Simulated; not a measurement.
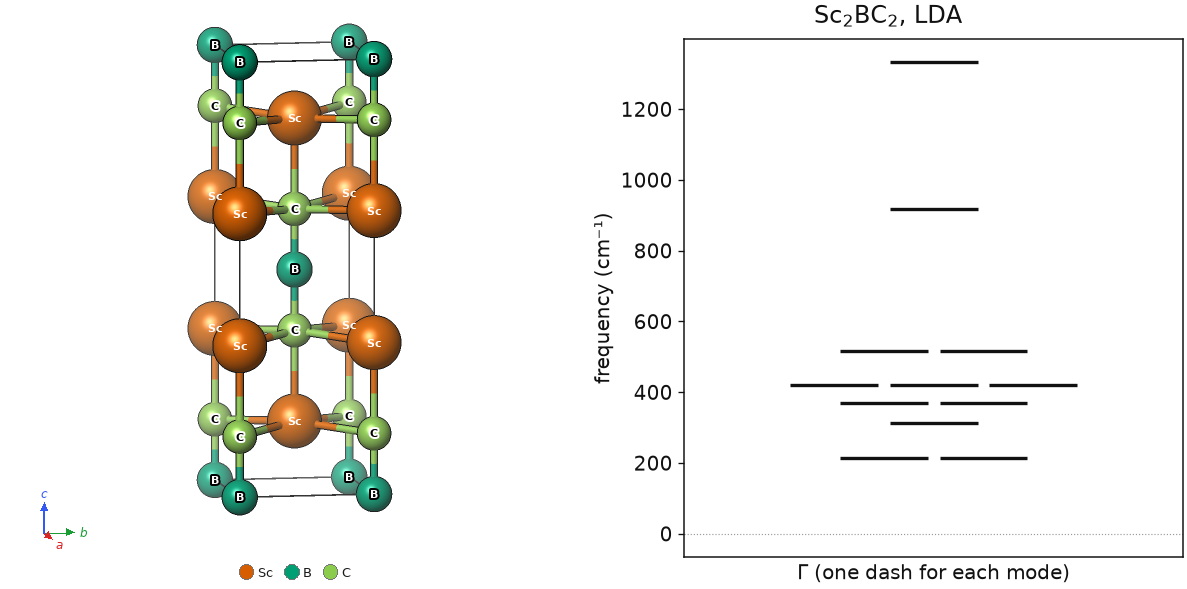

The picture above shows the zone-centre optical phonon frequencies (the three acoustic modes are left out) for Sc₂BC₂, space group I4/mmm (No. 139). The conventional cell is drawn beside the plot.

Starting cell:
```xyz
5
Lattice="-1.6457 1.6457 5.2837 1.6457 -1.6457 5.2837 1.6457 1.6457 -5.2837" Properties=species:S:1:pos:R:3 pbc="T T T"
Sc    0.0000    0.0000    3.6805
Sc    0.0000    0.0000    6.8870
B     0.0000    0.0000    0.0000
C     0.0000    0.0000    1.4740
C     0.0000    0.0000    9.0935
```

How it was computed, with an electronic-structure code: harmonic phonon frequencies at the zone centre with atoms at rest in the given cell, without the long-range term of polar modes, the three translations left out, imaginary frequencies are negative; plane waves with PAW datasets, Γ-centred k mesh. Level: LDA, no spin polarisation.

```csv
setting,value
wave cutoff,420 eV
k mesh,16×16×16
occupations,Fermi–Dirac
smearing width,0.15 eV
volume relative to the relaxed cell,1.02
phonon method,linear response
```

**What do the frequencies say about stability?**

No frequency is imaginary, so the structure is stable to these displacements (zone-boundary modes weren't tested here).

**Where does the highest mode lie?**

The highest mode lies at 1332.2 cm⁻¹.

Keep in mind: metal sensitive to the k mesh.

The computed values:

```
frequency (cm⁻¹)
           213.2
           213.2
           311.8
           368.6
           368.6
           420.8
           420.8
           423.4
           516.9
           516.9
           918.8
          1332.2
```

Time and hardware: the LDA phonon run behind this took 12 min of wall time on one thread of Intel Xeon 6975P-C (Granite Rapids), with a peak memory of 2.5 GiB. Command: `dft run input.yaml --threads 1 --pin off --max-ram 3072MiB --backend cpu --events-out ev --progress --plain --runs-dir out`. The host was shared, so the time is rough. The program was a development build.
